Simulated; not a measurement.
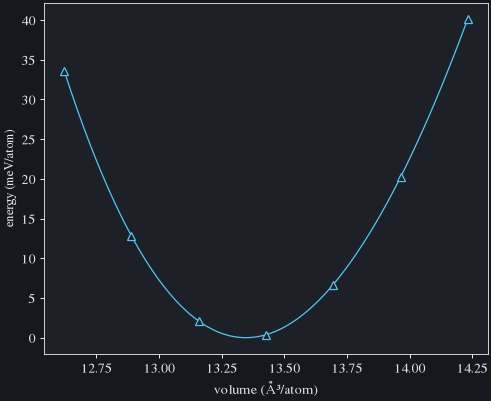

The picture above shows the energy against volume for AlIr, space group Pm-3m (No. 221).

The given structure:
```xyz
2
Lattice="2.9946 0.0000 0.0000 0.0000 2.9946 0.0000 0.0000 0.0000 2.9946" Properties=species:S:1:pos:R:3 pbc="T T T"
Ir    1.4973    1.4973    1.4973
Al    0.0000    0.0000    0.0000
```

How it was computed, with an electronic-structure code: plane-wave DFT, no spin polarisation; energies at scaled volumes of the given cell, shape and fractions fixed, counted from the fit's minimum, third-order Birch-Murnaghan fit. Level: PBEsol.

k mesh 9×9×9; occupations Fermi–Dirac; smearing width 0.05 eV; potentials built-in PAW; wave cutoff 420 eV; density cutoff 1680 eV.

This calculation gives: equilibrium volume 13.35 Å³/atom and bulk modulus 246 GPa.

Now Ir is replaced by Cu on all its sites, which gives AlCu in the same structure. What happens?

The equilibrium volume falls from 13.35 to 12.93 Å³/atom (−3.1 %) and the bulk modulus falls from 246 to 127 GPa (−48 %).

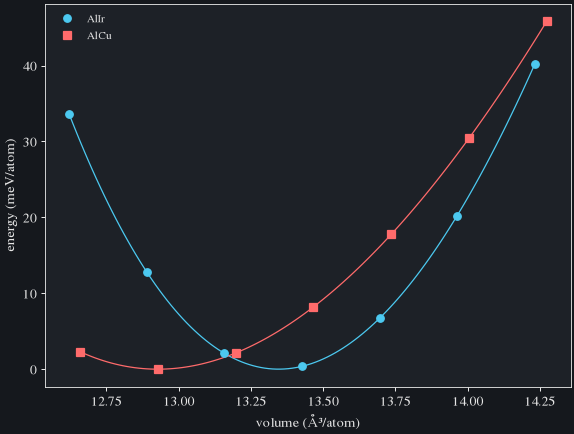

The two results together.

V0 and the bulk modulus come from third-order Birch–Murnaghan fits.

Of two timed runs behind this (PBEsol equation of state; inputs of 2 atoms), the shorter took 5.5 s of wall time and the longer 9.2 s, on 1 to 2 threads of Arm Neoverse V1 or Intel Xeon at 2.3 GHz. The hosts were shared with other jobs. The program was a development build.
